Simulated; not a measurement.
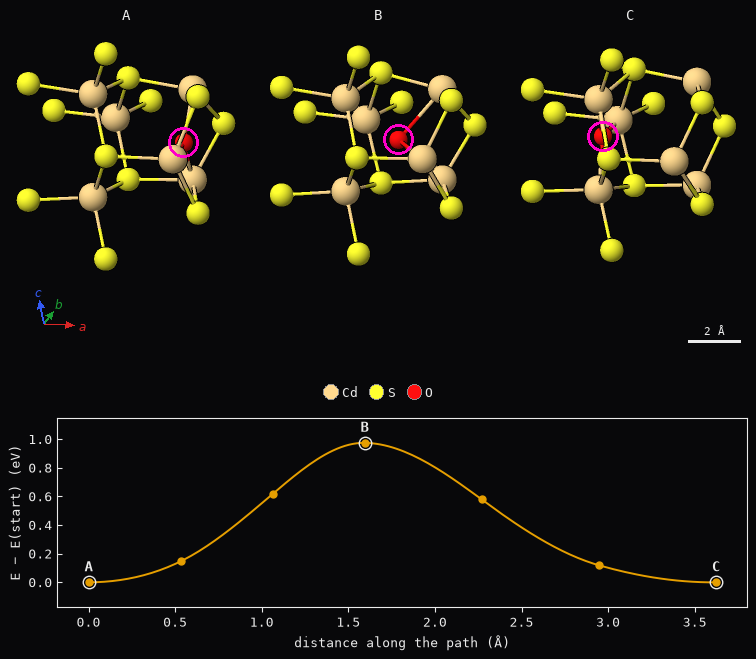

A nudged-elastic-band calculation for a defect cell of composition Cd6S6O (13 atoms in the cell). Images are numbered from 0 (start) to 6 (end). Frames A to C are images 0, 3, 6. A ball-and-stick model of the atoms within 5.3 Å of the middle of the path, seen slightly off an axis. The moving atom is ringed, with any periodic copies. Bonds to atoms that aren't drawn are left out.

All numbers below come from DFT PBE, scalar-relativistic, plane waves, PAW.

Input
```yaml
crystal:
  lattice:
    - [0.0, 0.0, -6.8307328207]
    - [-6.2959774503, 3.6349842757, 0.0]
    - [6.2959774503, 3.6349842758, 0.0]
  atoms:
    - { symbol: Cd, position: [0.4992373063, 1.0000255105, 0.3359998987] }
    - { symbol: Cd, position: [0.4992197882, 0.6640237816, 0.6639941431] }
    - { symbol: Cd, position: [0.499196632, 0.336018569, -1.3568e-06] }
    - { symbol: Cd, position: [1.0027280337, 0.294209867, 0.2942480313] }
    - { symbol: Cd, position: [1.0026911236, 0.9999679725, 0.7057465098] }
    - { symbol: Cd, position: [1.0027485433, 0.7057323957, 7.6886e-06] }
    - { symbol: S, position: [0.1237783256, 0.9999796594, 0.3794136655] }
    - { symbol: S, position: [0.1237664453, 0.6205730414, 0.6205953416] }
    - { symbol: S, position: [0.1237626937, 0.379372402, 1.3568e-06] }
    - { symbol: S, position: [0.6181028519, 0.3312904274, 0.3312648717] }
    - { symbol: S, position: [0.6180843306, 1.0000203406, 0.6687277976] }
    - { symbol: S, position: [0.6181019327, 0.6687503029, -6.4147e-06] }
    - { symbol: O, position: [0.9896639617, -3.17022e-05, -1.09909e-05] }
basis:
  ecutwfc: 420
  xc_grid: 2
kpoints:
  mp_grid: { grid: [2, 2, 2], shift: [0.0, 0.0, 0.0] }
hamiltonian:
  xc: pbe
scf:
  occupations: { method: gaussian, width: 0.02 }
output:
  forces: true
neb:
  images: 5
  f_tol: 0.05
  max_iterations: 70
  order_check: false
  final_atoms:
    - { symbol: Cd, position: [0.5027280337, 0.9999618357, 0.294209867] }
    - { symbol: Cd, position: [0.5027485433, 0.7057247071, 0.7057323957] }
    - { symbol: Cd, position: [0.5026911236, 0.2942214627, -3.20275e-05] }
    - { symbol: Cd, position: [0.999196632, 0.3360199258, 0.336018569] }
    - { symbol: Cd, position: [0.9992197882, 1.0000296386, 0.6640237816] }
    - { symbol: Cd, position: [0.9992373063, 0.6640256119, 2.55105e-05] }
    - { symbol: S, position: [0.1181028519, 1.0000255557, 0.3312904274] }
    - { symbol: S, position: [0.1181019327, 0.6687567176, 0.6687503029] }
    - { symbol: S, position: [0.1180843306, 0.331292543, 2.03406e-05] }
    - { symbol: S, position: [0.6237626937, 0.3793710452, 0.379372402] }
    - { symbol: S, position: [0.6237664453, 0.9999776998, 0.6205730414] }
    - { symbol: S, position: [0.6237783256, 0.6205659939, -2.03406e-05] }
    - { symbol: O, position: [0.4896639617, -2.07112e-05, -3.17022e-05] }
```

Command:
```bash
dft run input.yaml --threads 4 --pin off --max-ram 8192MiB --backend cpu --events-out ev --progress --plain --runs-dir out
```

Q: What happens along the path, and what is the barrier?

A: The O atom travels furthest, 3.42 Å from end to end, along −a, on a straight line. At the highest image its nearest neighbour (Cd) is 2.61 Å away, against 2.14 Å at the start, and the surrounding atoms stand up to 0.17 Å off the mean of their end positions. The barrier is about 0.97 eV in both directions, with image 3 at the top; the ends have the same energy. The band converged in 5 iterations, with a climbing image at the top.

Limits of the set-up: the k-point mesh is coarse for a cell with partly filled bands; the periodic images lie only 6.8 Å apart, so the values are limited by the cell's size.

The run took 3.8 min on 4 threads of AMD EPYC (Zen 3), with other jobs on the host, peak memory 1.9 GiB.
